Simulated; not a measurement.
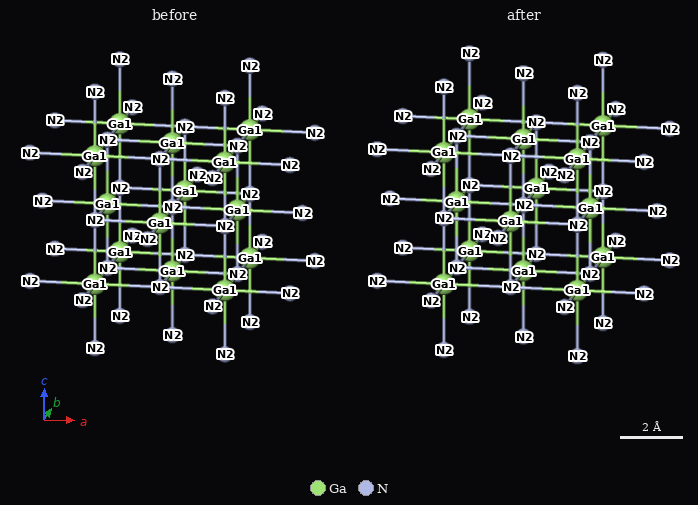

Left: a symmetric starting cell of GaN. Right: the same structure after one change, at the same scale. Style: ball-and-stick. Shown: the conventional cell (4 times the calculation's cell), slightly off an axis. Lengths and directions refer to the drawn axes.

These are results of an electronic-structure code, DFT PBE, scalar-relativistic, plane waves, PAW, not measurements. Set-up: plane-wave cutoff 420 eV; k-point mesh 14 × 14 × 14; occupations gaussian; smearing width 0.05 eV; no spin polarisation.

Q: What distinguishes the right structure from the left one?

A: All lengths are scaled by +2.7 % (volume +8.2 %), the atoms keeping their fractional coordinates. No relaxation follows. The starting cell wasn't computed here and needn't be at equilibrium, so the pressure needn't be due to the change alone.

Q: What does the change do?

A: The pressure is −13.9 GPa (not all of it need come from the change, since the unchanged cell can be under pressure at this level too). All forces vanish by symmetry. Among the bonded contacts that change: Ga–N 2.135 → 2.192 Å. The space group stays Fm-3m (No. 225).

Cost: the PBE single point behind this (2 atoms in its input) needed 4 s of wall time on one thread (processor not recorded). The command was `dft run input.yaml --threads 1 --pin off --max-ram 1331MiB --backend cpu --events-out ev --progress --plain --runs-dir out`. The program was a development build.
